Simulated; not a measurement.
**Run report: Ga₂₅Se₂₄, geometry relaxation (part 5 of 5)**

Continued. System: Ga₂₅Se₂₄ (defect cell, 49 atoms in the cell). Method: DFT PBEsol, scalar-relativistic, plane waves, PAW, spin-polarised; cutoff 420 eV, 2×2×2 k-mesh, Gaussian smearing of 0.01 eV, collinear spins. The structure derives from a Materials Project entry. It belongs to a series of runs on one base structure; here: Ga interstitial, charge +0, atoms relaxed at the host's cell.

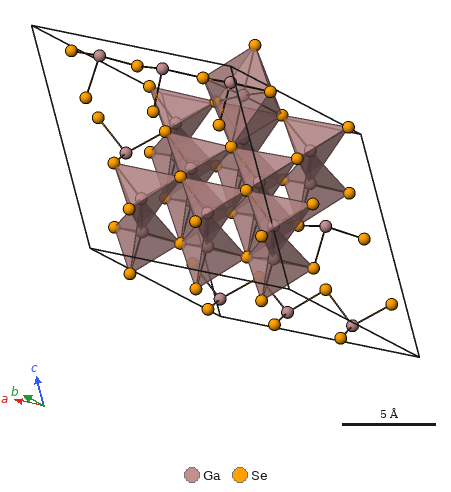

Fig. 1: The geometry at step 5 of the log (polyhedral view of the cell of the calculation, seen at an oblique angle; polyhedra are completed across the faces of the cell).

**The input**
```yaml
crystal:
  lattice:
    - [-11.2407157535, 0.0, 0.0]
    - [-5.6203578768, 5.4081918885, -8.1684585181]
    - [-5.6203578768, -7.5714686439, -8.1684585181]
  atoms:
    - { symbol: Ga, position: [0.258634777, 0.5871483157, 0.5622487969] }
    - { symbol: Ga, position: [0.9253014437, 0.5871483157, 0.5622487969] }
    - { symbol: Ga, position: [0.0919681103, 0.8371483157, 0.3122487969] }
    - { symbol: Ga, position: [0.258634777, 0.0871483157, 0.0622487969] }
    - { symbol: Ga, position: [0.5919681103, 0.5871483157, 0.5622487969] }
    - { symbol: Ga, position: [0.758634777, 0.8371483157, 0.3122487969] }
    - { symbol: Ga, position: [0.9253014437, 0.0871483157, 0.0622487969] }
    - { symbol: Ga, position: [0.4253014437, 0.8371483157, 0.3122487969] }
    - { symbol: Ga, position: [0.5919681103, 0.0871483157, 0.0622487969] }
    - { symbol: Ga, position: [0.0919681103, 0.3371483157, 0.8122487969] }
    - { symbol: Ga, position: [0.758634777, 0.3371483157, 0.8122487969] }
    - { symbol: Ga, position: [0.4253014437, 0.3371483157, 0.8122487969], spin: 0.125 }
    - { symbol: Ga, position: [0.9075138599, 0.1634560524, 0.6881828946] }
    - { symbol: Ga, position: [0.5741805265, 0.1634560524, 0.6881828946] }
    - { symbol: Ga, position: [0.7408471932, 0.4134560524, 0.4381828946] }
    - { symbol: Ga, position: [0.9075138599, 0.6634560524, 0.1881828946] }
    - { symbol: Ga, position: [0.2408471932, 0.1634560524, 0.6881828946] }
    - { symbol: Ga, position: [0.4075138599, 0.4134560524, 0.4381828946] }
    - { symbol: Ga, position: [0.5741805265, 0.6634560524, 0.1881828946] }
    - { symbol: Ga, position: [0.0741805265, 0.4134560524, 0.4381828946] }
    - { symbol: Ga, position: [0.2408471932, 0.6634560524, 0.1881828946] }
    - { symbol: Ga, position: [0.7408471932, 0.9134560524, 0.9381828946] }
    - { symbol: Ga, position: [0.4075138599, 0.9134560524, 0.9381828946] }
    - { symbol: Ga, position: [0.0741805265, 0.9134560524, 0.9381828946] }
    - { symbol: Se, position: [0.1869183888, 0.8374841019, 0.4553457871] }
    - { symbol: Se, position: [0.8535850555, 0.8374841019, 0.4553457871] }
    - { symbol: Se, position: [0.0202517222, 0.0874841019, 0.2053457871] }
    - { symbol: Se, position: [0.1869183888, 0.3374841019, 0.9553457871], spin: 0.125 }
    - { symbol: Se, position: [0.5202517222, 0.8374841019, 0.4553457871] }
    - { symbol: Se, position: [0.6869183888, 0.0874841019, 0.2053457871] }
    - { symbol: Se, position: [0.8535850555, 0.3374841019, 0.9553457871] }
    - { symbol: Se, position: [0.3535850555, 0.0874841019, 0.2053457871] }
    - { symbol: Se, position: [0.5202517222, 0.3374841019, 0.9553457871], spin: 0.125 }
    - { symbol: Se, position: [0.0202517222, 0.5874841019, 0.7053457871] }
    - { symbol: Se, position: [0.6869183888, 0.5874841019, 0.7053457871] }
    - { symbol: Se, position: [0.3535850555, 0.5874841019, 0.7053457871], spin: 0.125 }
    - { symbol: Se, position: [0.4792663076, 0.49641153, 0.2117225214] }
    - { symbol: Se, position: [0.1459329743, 0.49641153, 0.2117225214], spin: 0.125 }
    - { symbol: Se, position: [0.312599641, 0.74641153, 0.9617225214], spin: 0.125 }
    - { symbol: Se, position: [0.4792663076, 0.99641153, 0.7117225214] }
    - { symbol: Se, position: [0.812599641, 0.49641153, 0.2117225214] }
    - { symbol: Se, position: [0.9792663076, 0.74641153, 0.9617225214], spin: 0.125 }
    - { symbol: Se, position: [0.1459329743, 0.99641153, 0.7117225214] }
    - { symbol: Se, position: [0.6459329743, 0.74641153, 0.9617225214] }
    - { symbol: Se, position: [0.812599641, 0.99641153, 0.7117225214] }
    - { symbol: Se, position: [0.312599641, 0.24641153, 0.4617225214] }
    - { symbol: Se, position: [0.9792663076, 0.24641153, 0.4617225214] }
    - { symbol: Se, position: [0.6459329743, 0.24641153, 0.4617225214] }
    - { symbol: Ga, position: [0.25, 0.5416666667, 0.9583333333], spin: 0.125 }
  host:
    lattice:
      - [1.8734526256, 1.0816383777, 8.1684585181]
      - [-1.8734526256, 1.0816383777, 8.1684585181]
      - [0.0, -2.1632767554, 8.1684585181]
    atoms:
      - { symbol: Ga, position: [0.9502009624, 0.9502009624, 0.9502009624] }
      - { symbol: Ga, position: [0.0494536843, 0.0494536843, 0.0494536843] }
      - { symbol: Se, position: [0.2357233703, 0.2357233703, 0.2357233703] }
      - { symbol: Se, position: [0.4306219829, 0.4306219829, 0.4306219829] }
basis:
  ecutwfc: 420
  xc_grid: 2
kpoints:
  mp_grid: { grid: [2, 2, 2], shift: [0.0, 0.0, 0.0] }
hamiltonian:
  xc: pbesol
scf:
  occupations: { method: gaussian, width: 0.01 }
output:
  forces: true
  stress: false
  eigenvalues: true
  populations: true
  charged_corrections: { defect_position: [0.25, 0.54166667, 0.95833333] }
  write_density: true
  write_potential: true
  elf: true
  volumetric_format: npy
magnetization:
  spin_polarized: true
relax:
  adjacent_minimum: "off"
  f_tol: 0.025
  max_steps: 45
```

Launch command:
```bash
dft run input.yaml --threads 4 --pin off --max-ram 10240MiB --backend cpu --events-out ev --progress --plain --runs-dir out
```

**Results in brief**

- outcome: converged
- electrons treated: 709
- free energy: −223786.0981 eV
- Fermi energy: 8.377 eV
- gap on the k-point mesh: 0.14 eV
- net moment of the cell: 0.00 μB
- integrated absolute moment: 0.00 μB
- final volume: 1191.78 Å³
- largest force (length of the vector) at the end: 0.009 eV/Å
- hardware: 4 threads of Intel Xeon @ 2.50GHz (Skylake/Cascade Lake), 189 GiB of memory available, shared host
- wall time: 31 min (CPU time 1.9 h)
- peak memory: 7.3 GiB

**Remarks**

Notes on the run: starting moments were lost or changed.
